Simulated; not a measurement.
## Energy of Ti3Al5 along a strain of the cell

System: Ti3Al5 (Cmmm, 8 atoms in the cell).
Method: DFT PBEsol, scalar-relativistic, plane waves, PAW, no spin polarisation.

The 6 runs differ only in the geometry, by a strain of the cell at fixed fractional positions. Against run 4, the strain is εxx = −0.02 η, εxy = η and εyy = −0.02 η. The structure derives from a Materials Project entry.

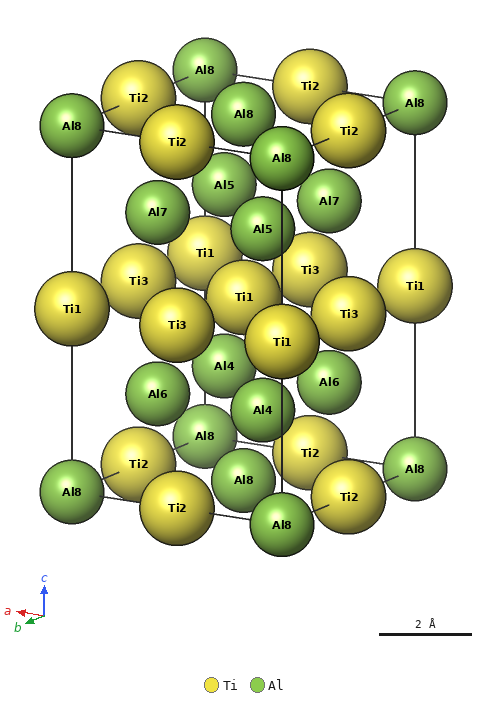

Figure 1. The structure of run 4 (spheres-only view of the cell 2 times as large as that of the calculation, set on its symmetry axes, seen at an oblique angle; atoms are numbered from 1 in the order of the input). An atom can appear more than once, as a periodic image.

**Input of run 4**
```yaml
crystal:
  lattice:
    - [3.88329512, 0.0728117835, 0.0]
    - [0.0728117835, 3.88329512, 0.0]
    - [0.0, 0.0, 8.2968849545]
  atoms:
    - { symbol: Ti, position: [0.0, 0.0, 0.5] }
    - { symbol: Ti, position: [0.5, 0.5, 0.0] }
    - { symbol: Ti, position: [0.5, 0.5, 0.5] }
    - { symbol: Al, position: [0.0, 0.5, 0.2523516175] }
    - { symbol: Al, position: [0.0, 0.5, 0.7476483825] }
    - { symbol: Al, position: [0.5, 0.0, 0.2523516175] }
    - { symbol: Al, position: [0.5, 0.0, 0.7476483825] }
    - { symbol: Al, position: [0.0, 0.0, 0.0] }
basis:
  ecutwfc: 420
kpoints:
  mp_grid: { grid: [10, 10, 6] }
hamiltonian:
  xc: pbesol
scf:
  occupations: { method: gaussian, width: 0.15 }
output:
  forces: true
  stress: true
  eigenvalues: true
```

Command:
```bash
dft run input.yaml --threads 2 --pin off --max-ram 5120MiB --backend cpu --events-out ev --progress --plain --runs-dir out
```

Lattice vectors (Å) and fractional positions of run 4:
```
   3.883295    0.072812    0.000000
   0.072812    3.883295    0.000000
   0.000000    0.000000    8.296885
Ti  0.000000  0.000000  0.500000
Ti  0.500000  0.500000  0.000000
Ti  0.500000  0.500000  0.500000
Al -0.000000  0.500000  0.252352
Al -0.000000  0.500000  0.747648
Al  0.500000 -0.000000  0.252352
Al  0.500000 -0.000000  0.747648
Al  0.000000  0.000000  0.000000
```

Run 2 differs from it as follows:
```diff
-    - [3.88329512, 0.0728117835, 0.0]
-    - [0.0728117835, 3.88329512, 0.0]
+    - [3.88329512, -0.097082378, 0.0]
+    - [-0.097082378, 3.88329512, 0.0]
```

**Results, with one run withheld**

| run | strain parameter η (%) | free energy per atom, from the lowest run given (meV) | pressure (GPa) |
| --- | --- | --- | --- |
| 1 | −6.8774 | 48.94 | 1.29 |
| 2 | −4.3765 | ? | ? |
| 3 | −1.2504 | 0.00 | 0.01 |
| 4 | 0.0000 | 6.12 | 0.17 |
| 5 | 1.2504 | 18.49 | 0.50 |
| 6 | 2.5009 | 37.20 | 0.99 |

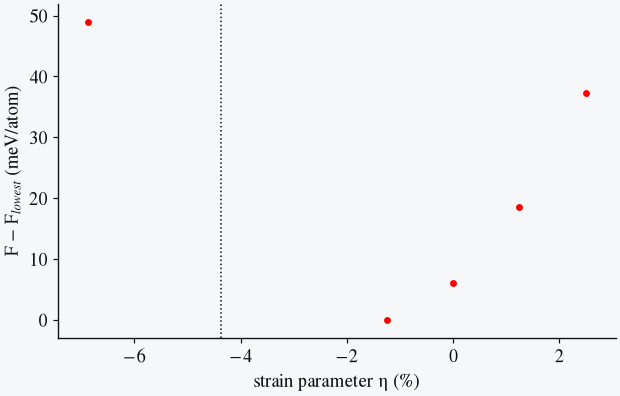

Figure 2. Free energy per atom of the runs given; the dotted line marks run 2.

Estimate the energy of run 2 from the others.

A cubic polynomial in the coordinate, fitted to the 5 runs given, misses them by at most 0.01 meV per atom. With x = η + 0.8753, it reads F = 1.1798 + 3.8859 x + 1.996 x² + 0.0038105 x³ (meV per atom). At run 2 it gives 11.88 meV per atom, and the run itself gives 11.52. The fit has its minimum at η = −1.8515 %.

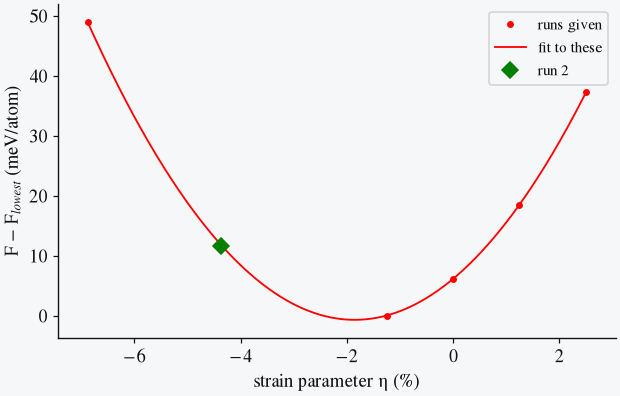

Figure 3. The fit and the withheld run.

**Output, shortened to warnings, some set-up lines, iterations and results (run 2)**
```
Basis set: ecut = 420 eV, 2459 PW (Γ), exchange–correlation on 54×54×120 points (8 copies of the dense FFT grid, shifted against one another)
Symmetry: 8 space group operations
k-points: 124 of 600
Initial density: superposition of atomic densities (neutral atoms: chi_scale 0, normalization atom), corrected by the library's trained network
[...]
SCF iter   1: F=—  HF=-10047.640821 eV  |F-HF|=—  |Δ(HF+E_count)|=         —  Δρ=1.27e-2  dr2=6.19e-1  ethr=1.77e-3  ⟨swp⟩=6.6  Hψ=19638  notcnv=0
SCF iter   2: F=—  HF=-10047.608238 eV  |F-HF|=—  |Δ(HF+E_count)|=   3.26e-2  Δρ=5.64e-3  dr2=1.45e-1  ethr=1.21e-3  ⟨swp⟩=2.0  Hψ=5555  notcnv=0  defer=21
SCF iter   3: F=—  HF=-10047.599009 eV  |F-HF|=—  |Δ(HF+E_count)|=   9.23e-3  Δρ=7.26e-4  dr2=9.05e-4  ethr=2.84e-4  ⟨swp⟩=2.0  Hψ=4298  notcnv=0  defer=21
SCF iter   4: F=—  HF=-10047.598886 eV  |F-HF|=—  |Δ(HF+E_count)|=   1.23e-4  Δρ=1.73e-4  dr2=1.21e-4  ethr=1.77e-6  ⟨swp⟩=2.0  Hψ=5218  notcnv=0  defer=21
SCF iter   5: F=—  HF=-10047.598868 eV  |F-HF|=—  |Δ(HF+E_count)|=   1.78e-5  Δρ=4.39e-5  dr2=3.99e-6  ethr=2.38e-7  ⟨swp⟩=2.0  Hψ=5016  notcnv=0  defer=21
SCF iter   6: F=—  HF=-10047.598861 eV  |F-HF|=—  |Δ(HF+E_count)|=   7.52e-6  Δρ=1.30e-5  dr2=3.23e-7  ethr=7.83e-9  ⟨swp⟩=2.1  Hψ=5979  notcnv=0  defer=200
SCF iter   7: F=-10047.598861 eV  HF=-10047.598861 eV  |F-HF|=6.15e-9  |Δ(HF+E_count)|=   6.23e-8  Δρ=2.49e-6  dr2=9.32e-9  ethr=1.96e-10  ⟨swp⟩=9.2  Hψ=16981  notcnv=0
SCF 1 converged in 7 iterations: F = -10047.598861 eV  dr2 = 9.32e-9
SCF converged after 7 iterations
Free energy (F): -10047.598861 eV
Harris-Foulkes:  -10047.598861 eV  (|F-HF|=6.15e-9)
Internal energy: -10047.541215 eV  (E = F + TS)
E sigma→0 (E₀):  -10047.570038 eV
Entropy (-TS):   -0.057646 eV (-7.206 meV/atom)
Fermi energy:    10.607657 eV
--- Per-component energies (eV) ---
  E_band       = -470.689440
  E_kinetic    = 940.722686
  E_local      = -3682.200126  (includes V_loc(G=0)·N_el)
  E_nonlocal   = 83.344605
  E_hartree    = 1617.979524
  E_xc         = -490.922667
  E_vxc        = -515.262864  (∫ρ·V_xc dr)
  E_paw        = -5344.021856  (= ΣΔE_a)
  E_vpaw       = -533.255598  (= ΣTr[D̂ρ^β])
  E_aug_tail   = 0.000330  (compensation charges beyond the density's cutoff)
  E_ewald      = -3172.957560
  E_core_change = 0.513848  (= ΣΔE_core)
  E_smearing   = -0.057646  (= −TS)
  E_closure    = -0.000000  (closes the sum)
  Σ components = -10047.598861   (vs F -10047.598861, Δ=0.00e0)
--- Forces (eV/Å), atoms counted from 1 ---
  atom   1  Ti     0.00000000    -0.00000000     0.00000000
  atom   2  Ti    -0.00000000     0.00000000    -0.00000000
  atom   3  Ti     0.00000000    -0.00000000    -0.00000000
  atom   4  Al    -0.00000000    -0.00000000    -0.00465526
  atom   5  Al     0.00000000    -0.00000000     0.00465526
  atom   6  Al     0.00000000    -0.00000000    -0.00465526
  atom   7  Al    -0.00000000    -0.00000000     0.00465526
  atom   8  Al     0.00000000     0.00000000     0.00000000
  max |Σ_I F_I| component: 3.47e-18 eV/Å
--- Stress (GPa, compression-positive) ---
        0.578738       5.051486      -0.000000
        5.051486       0.578738      -0.000000
       -0.000000      -0.000000      -0.214171
  P = ⅓ Tr σ = 0.3144 GPa (3.144 kbar)
```

Time and hardware: 6 timed runs behind this (PBEsol single point; inputs of 8 atoms) took 7.9 to 8.2 s of wall time each (median 8.1 s), on 2 threads of Intel Xeon 6975P-C (Granite Rapids). The hosts were shared, so the times are rough. The program was a development build.
